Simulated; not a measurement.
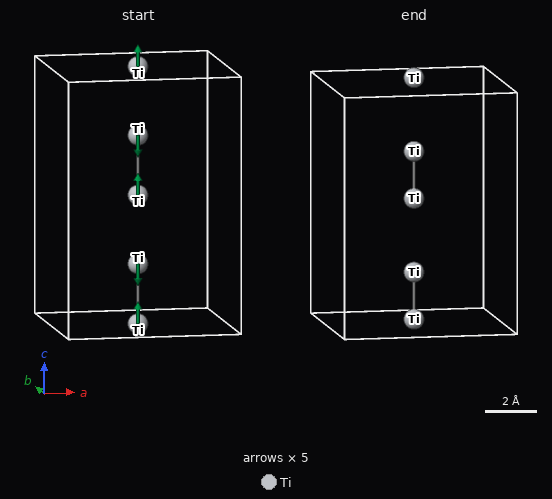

The structure of a wire of composition Ti before (left) and after (right) a relaxation, at one scale. The green arrows give the displacements (the part carried along by the change of the cell is left out), 5 times their true length.

The picture is a ball-and-stick view of the 2 repeat of the cell, with the vacuum cut short, seen slightly off an axis.

Case: dimerised chain of atoms.

Computed with DFT PBE, scalar-relativistic, plane waves, PAW.

Input file:
```yaml
crystal:
  lattice:
    - [9.0, 0.0, 0.0]
    - [0.0, 9.3, 0.0]
    - [0.0, 0.0, 5.181074124]
  atoms:
    - { symbol: Ti, position: [0.5, 0.5, 0.0], spin: 1.5 }
    - { symbol: Ti, position: [0.5, 0.5, 0.465], spin: 1.5 }
basis:
  ecutwfc: 420
kpoints:
  mp_grid: { grid: [1, 1, 13] }
hamiltonian:
  xc: pbe
scf:
  occupations: { method: gaussian, width: 0.05 }
output:
  forces: true
  stress: true
  eigenvalues: true
  populations: true
  write_density: true
  write_potential: true
  elf: true
  volumetric_format: npy
magnetization:
  spin_polarized: true
relax:
  adjacent_minimum: "off"
  f_tol: 0.01
  max_steps: 45
  cell: { fix: [a, b, alpha, beta, gamma], stress_tol: 0.03 }
```

Command:
```bash
dft run input.yaml --threads 2 --pin off --max-ram 5120MiB --backend cpu --events-out ev --progress --plain --runs-dir out
```

> Summarise the run.

The largest moves relative to the structure's centre, 0.18 Å, are those of Ti1 and Ti2. Along the periodic axis the drawn cell goes c 10.362 → 9.729 Å (−6.1 %). Among the contacts that change: Ti1–Ti2 2.409 → 1.899 Å, Ti1–Ti2 (another image) 2.772 → 2.965 Å. The energy falls by 0.857 eV per cell of the calculation in 8 accepted moves (10 points after the start). Largest force component: 1.6 eV/Å at the start, 0.0011 eV/Å at the end. The line search rejected the trial step at point 3 of the run, counted from 0. At 1 point the geometry stayed and the basis and grid were re-selected for the new cell (energy shift of 0.7 meV per cell of the calculation at most each time). The program noted that the starting moments weren't kept. The run may lie on a higher electronic state than the lowest, so the end point isn't shown to be the ground-state structure. Cost: 2.9 min on 2 threads of Arm Neoverse V2 (shared host), peak memory 0.68 GiB.

Limits of the set-up: the k-point mesh may be coarse for a cell with partly filled bands.
